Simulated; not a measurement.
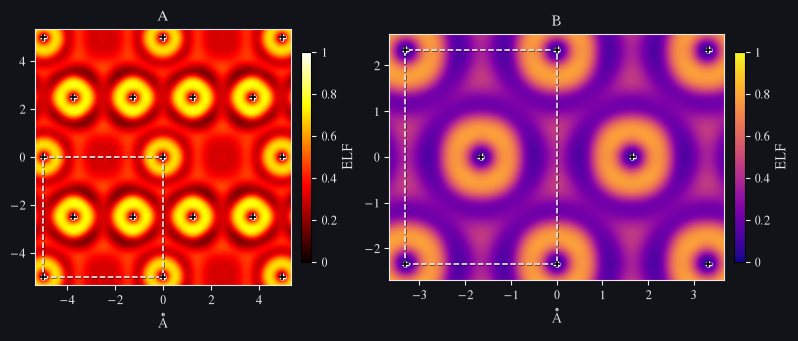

The electron localisation function of 2 systems, each on a plane through atoms (crosses mark nuclei in the plane).

The calculation used DFT, PAW plane waves, PBE.

System 1: Nb, the (011) plane of the conventional cell. Space group Im-3m; computed without spin polarisation.

```cif
data_structure
_symmetry_space_group_name_H-M 'P 1'
_symmetry_Int_Tables_number 1
_cell_length_a 3.3131
_cell_length_b 3.3131
_cell_length_c 3.3131
_cell_angle_alpha 90.000
_cell_angle_beta 90.000
_cell_angle_gamma 90.000
_cell_volume 36.37
loop_
_atom_site_label
_atom_site_type_symbol
_atom_site_fract_x
_atom_site_fract_y
_atom_site_fract_z
_atom_site_occupancy
Nb1 Nb 0.00000 0.00000 0.00000 1
Nb2 Nb 0.50000 0.50000 0.50000 1
```

System 2: Mo$_{3}$Os, the (001) plane of the conventional cell. Space group Pm-3n; computed without spin polarisation.

Match each panel to its system.

Panel A is system 2, Mo$_{3}$Os: the plane holds Os and Mo. Mo–Mo (2.50 Å): the ELF is about 0.30 at the midpoint. Panel B is system 1, Nb: the plane holds Nb. Nb–Nb (2.87 Å): the ELF is about 0.25 at the midpoint; no shared electron pair shows on this line.

Run times: of two timed runs behind this, the shorter took 6.6 s of wall time and the longer 45 s, on 2 threads (processor not recorded). Launch command: `dft run input.yaml --threads 2 --pin off --max-ram 3584MiB --backend cpu --events-out ev --progress --plain --runs-dir out`. The program was a development build.
